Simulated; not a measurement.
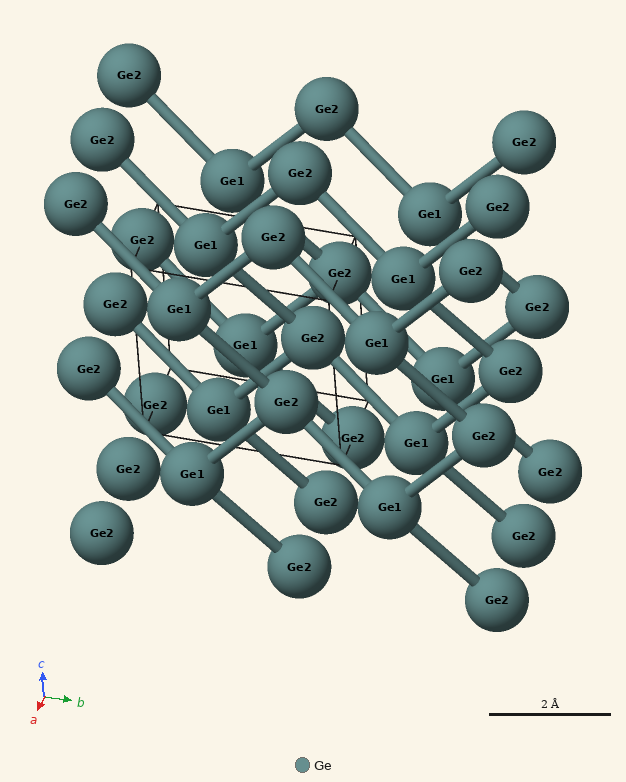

Figure 1. The structure (ball-and-stick view of the cell of the calculation, set on other vectors, repeated 3 × 2 × 2, seen at an oblique angle; atoms are numbered from 1 in the order of the input).

**Ge: a changed input and its effect**

System: Ge (P-1, 2 atoms in the cell).
Method of run A: DFT PBE, scalar-relativistic, plane waves, PAW, no spin polarisation.

The structure derives from a Materials Project entry. Text and figures count atoms from 1; the logs count them from 0 in places.

**Input file, run A**
```yaml
crystal:
  lattice:
    - [-2.4318164998, 2.5409200812, 1.3292833089]
    - [2.4538956195, -2.5816965821, 1.4450838564]
    - [2.4308896835, 2.5807697658, -1.4044069189]
  atoms:
    - { symbol: Ge, position: [0.2312353493, 0.742478354, 0.4749445494] }
    - { symbol: Ge, position: [0.5187646507, 0.507521646, 0.0250554506] }
basis:
  ecutwfc: 420
kpoints:
  mp_grid: { grid: [16, 16, 10] }
hamiltonian:
  xc: pbe
scf:
  occupations: { method: gaussian, width: 0.1 }
output:
  forces: true
  stress: true
  eigenvalues: true
```

Command:
```bash
dft run input.yaml --threads 1 --pin off --max-ram 1331MiB --backend cpu --events-out ev --progress --plain --runs-dir out
```

Hardware: 1 thread of an x86-64 CPU, shared host.

**Output, shortened to warnings, some set-up lines, iterations and results (run A)**
```
Basis set: ecut = 420 eV, 679 PW (Γ), exchange–correlation on 54×54×54 points (8 copies of the dense FFT grid, shifted against one another)
Symmetry: 2 space group operations
k-points: 1284 of 2560
Initial density: superposition of atomic densities (neutral atoms: chi_scale 0, normalization atom), corrected by the library's trained network
[...]
SCF iter   1: F=—  HF=-8589.279483 eV  |F-HF|=—  |Δ(HF+E_count)|=         —  Δρ=1.32e-3  dr2=3.76e-4  ethr=1.77e-3  ⟨swp⟩=5.2  Hψ=95884  notcnv=0
SCF iter   2: F=—  HF=-8589.279085 eV  |F-HF|=—  |Δ(HF+E_count)|=   3.98e-4  Δρ=8.10e-4  dr2=1.70e-4  ethr=1.34e-6  ⟨swp⟩=1.9  Hψ=37612  notcnv=0
SCF iter   3: F=—  HF=-8589.279152 eV  |F-HF|=—  |Δ(HF+E_count)|=   6.74e-5  Δρ=1.50e-4  dr2=4.75e-6  ethr=6.07e-7  ⟨swp⟩=2.4  Hψ=34013  notcnv=0
SCF iter   4: F=—  HF=-8589.279150 eV  |F-HF|=—  |Δ(HF+E_count)|=   2.07e-6  Δρ=7.37e-5  dr2=1.26e-6  ethr=1.70e-8  ⟨swp⟩=2.0  Hψ=38249  notcnv=0
SCF iter   5: F=—  HF=-8589.279150 eV  |F-HF|=—  |Δ(HF+E_count)|=   6.99e-8  Δρ=4.62e-5  dr2=4.31e-7  ethr=4.51e-9  ⟨swp⟩=2.0  Hψ=35740  notcnv=0
SCF iter   6: F=-8589.279150 eV  HF=-8589.279150 eV  |F-HF|=1.27e-9  |Δ(HF+E_count)|=   1.14e-7  Δρ=5.58e-6  dr2=8.67e-9  ethr=3.57e-10  ⟨swp⟩=2.4  Hψ=89815  notcnv=0
SCF 1 converged in 6 iterations: F = -8589.279150 eV  dr2 = 8.67e-9
SCF converged after 6 iterations
Free energy (F): -8589.279150 eV
Harris-Foulkes:  -8589.279150 eV  (|F-HF|=1.27e-9)
Internal energy: -8589.275535 eV  (E = F + TS)
E sigma→0 (E₀):  -8589.277343 eV
Entropy (-TS):   -0.003616 eV (-1.808 meV/atom)
Fermi energy:    12.224649 eV
--- Per-component energies (eV) ---
  E_band       = -195.989306
  E_kinetic    = 224.624113
  E_local      = -4205.669490  (includes V_loc(G=0)·N_el)
  E_nonlocal   = 834.417026
  E_hartree    = 1850.747082
  E_xc         = -152.725396
  E_vxc        = -131.278681  (∫ρ·V_xc dr)
  E_paw        = -4036.386253  (= ΣΔE_a)
  E_vpaw       = -619.579710  (= ΣTr[D̂ρ^β])
  E_aug_tail   = 0.000601  (compensation charges beyond the density's cutoff)
  E_ewald      = -3104.283217
  E_smearing   = -0.003616  (= −TS)
  E_closure    = 0.000000  (closes the sum)
  Σ components = -8589.279150   (vs F -8589.279150, Δ=0.00e0)
--- Forces (eV/Å), atoms counted from 1 ---
  atom   1  Ge     0.56292020     0.81114753    -0.03302568
  atom   2  Ge    -0.56292020    -0.81114753     0.03302568
  max |Σ_I F_I| component: 0.00e0 eV/Å
--- Stress (GPa, compression-positive) ---
       14.460901      -0.350496      -1.802464
       -0.350497      10.939701       2.575926
       -1.802465       2.575925       8.762591
  P = ⅓ Tr σ = 11.3877 GPa (113.877 kbar)
```

For run B the input was changed thus:
```diff
-    - [-2.4318164998, 2.5409200812, 1.3292833089]
-    - [2.4538956195, -2.5816965821, 1.4450838564]
-    - [2.4308896835, 2.5807697658, -1.4044069189]
+    - [-2.598010175, 2.5730565332, 1.4059009032]
+    - [2.5966407106, -2.5803510272, 1.4168167396]
+    - [2.609028991, 2.5913698432, -1.4193397395]
-    - { symbol: Ge, position: [0.2312353493, 0.742478354, 0.4749445494] }
-    - { symbol: Ge, position: [0.5187646507, 0.507521646, 0.0250554506] }
+    - { symbol: Ge, position: [0.273131997, 0.7714248626, 0.5091843443] }
+    - { symbol: Ge, position: [0.476868003, 0.4785751374, -0.0091843443] }
-  mp_grid: { grid: [16, 16, 10] }
+  mp_grid: { grid: [14, 14, 10] }
```

How does run B compare with run A?

With the same functional and potentials, run B lies 107.4 meV per atom lower (other lines of the input change too). The pressure goes from 11.39 to 1.33 GPa. The largest force goes from 0.988 to 0.231 eV/Å. The volume per atom goes from 17.35 to 18.97 Å³. The number of SCF iterations is the same. The irreducible k-points go from 1284 to 984. The plane waves at Γ go from 679 to 753.

**Output, shortened to warnings, some set-up lines, iterations and results (run B)**
```
Basis set: ecut = 420 eV, 753 PW (Γ), exchange–correlation on 54×54×54 points (8 copies of the dense FFT grid, shifted against one another)
Symmetry: 2 space group operations
k-points: 984 of 1960
Initial density: superposition of atomic densities (neutral atoms: chi_scale 0, normalization atom), corrected by the library's trained network
[...]
SCF iter   1: F=—  HF=-8589.494280 eV  |F-HF|=—  |Δ(HF+E_count)|=         —  Δρ=1.28e-3  dr2=3.78e-4  ethr=1.77e-3  ⟨swp⟩=5.1  Hψ=72384  notcnv=0
SCF iter   2: F=—  HF=-8589.493907 eV  |F-HF|=—  |Δ(HF+E_count)|=   3.74e-4  Δρ=7.92e-4  dr2=1.55e-4  ethr=1.35e-6  ⟨swp⟩=3.0  Hψ=42786  notcnv=0
SCF iter   3: F=—  HF=-8589.494019 eV  |F-HF|=—  |Δ(HF+E_count)|=   1.12e-4  Δρ=3.20e-4  dr2=1.89e-5  ethr=5.53e-7  ⟨swp⟩=2.0  Hψ=31359  notcnv=0
SCF iter   4: F=—  HF=-8589.493988 eV  |F-HF|=—  |Δ(HF+E_count)|=   3.05e-5  Δρ=1.19e-4  dr2=2.91e-6  ethr=6.76e-8  ⟨swp⟩=2.0  Hψ=29876  notcnv=0
SCF iter   5: F=—  HF=-8589.493986 eV  |F-HF|=—  |Δ(HF+E_count)|=   2.01e-6  Δρ=3.50e-5  dr2=3.51e-7  ethr=1.04e-8  ⟨swp⟩=2.0  Hψ=29224  notcnv=0
SCF iter   6: F=-8589.493986 eV  HF=-8589.493986 eV  |F-HF|=1.39e-9  |Δ(HF+E_count)|=   2.23e-7  Δρ=4.97e-6  dr2=8.05e-9  ethr=3.57e-10  ⟨swp⟩=5.2  Hψ=69345  notcnv=0
SCF 1 converged in 6 iterations: F = -8589.493986 eV  dr2 = 8.05e-9
SCF converged after 6 iterations
Free energy (F): -8589.493986 eV
Harris-Foulkes:  -8589.493986 eV  (|F-HF|=1.39e-9)
Internal energy: -8589.489791 eV  (E = F + TS)
E sigma→0 (E₀):  -8589.491889 eV
Entropy (-TS):   -0.004195 eV (-2.098 meV/atom)
Fermi energy:    10.791758 eV
--- Per-component energies (eV) ---
  E_band       = -231.238808
  E_kinetic    = 221.379388
  E_local      = -4328.278701  (includes V_loc(G=0)·N_el)
  E_nonlocal   = 832.756607
  E_hartree    = 1894.874070
  E_xc         = -151.241356
  E_vxc        = -129.246316  (∫ρ·V_xc dr)
  E_paw        = -4035.285665  (= ΣΔE_a)
  E_vpaw       = -617.602771  (= ΣTr[D̂ρ^β])
  E_aug_tail   = 0.000623  (compensation charges beyond the density's cutoff)
  E_ewald      = -3023.694757
  E_smearing   = -0.004195  (= −TS)
  E_closure    = -0.000000  (closes the sum)
  Σ components = -8589.493986   (vs F -8589.493986, Δ=0.00e0)
--- Forces (eV/Å), atoms counted from 1 ---
  atom   1  Ge    -0.16583241    -0.15770975    -0.03088416
  atom   2  Ge     0.16583241     0.15770975     0.03088416
  max |Σ_I F_I| component: 0.00e0 eV/Å
--- Stress (GPa, compression-positive) ---
        1.503098      -0.147643       0.458347
       -0.147643       0.505726      -0.174484
        0.458347      -0.174483       1.978335
  P = ⅓ Tr σ = 1.3291 GPa (13.291 kbar)
```

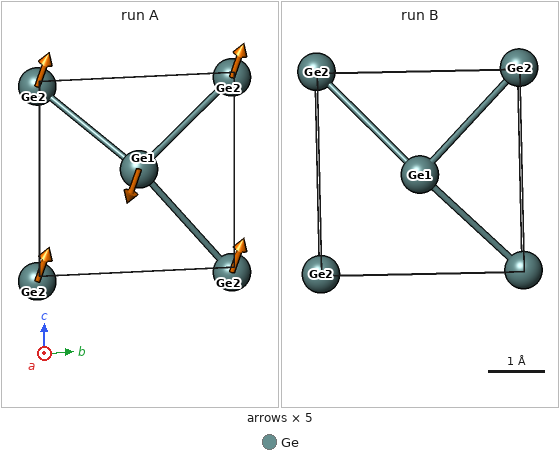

Figure 2. The two input geometries at one scale (ball-and-stick view of the reduced cell, along the a axis). The orange arrows on the first give the shifts of the atoms relative to the cell, with their mean removed, magnified 5 times. The largest moves relative to the cell, 0.14 Å, are those of Ge1 and Ge2. (The mean shift of all atoms is removed.) The volume changes by +9.4 %, with a 2.775 → 2.823 Å (+1.7 %), b 3.760 → 3.918 Å (+4.2 %), c 3.788 → 3.930 Å (+3.8 %), α 80.7° → 83.1°, β 69.1° → 69.2°, γ 70.2° → 69.1°. Among the contacts that change: Ge1–Ge2 2.455 → 2.755 Å, Ge1–Ge1 2.775 → 2.823 Å.

**The two runs side by side**

| quantity | run A | run B |
| --- | --- | --- |
| outcome | converged | converged |
| free energy per atom (eV) | −4294.6396 | −4294.7470 |
| energy per atom, smearing taken to zero (eV) | −4294.6387 | −4294.7459 |
| gap on the mesh (eV) | 0.00 | 0.00 |
| pressure (GPa) | 11.39 | 1.33 |
| volume per atom (Å³) | 17.35 | 18.97 |
| largest force (eV/Å) | 0.988 | 0.231 |
| SCF iterations | 6 | 6 |
| irreducible k-points | 1284 | 984 |
| plane waves at Γ | 679 | 753 |
| wall time (shared host) | 81 s | 67 s |

For run A: The cell is under a pressure of 11.4 GPa at this level, so it is not at its equilibrium volume.
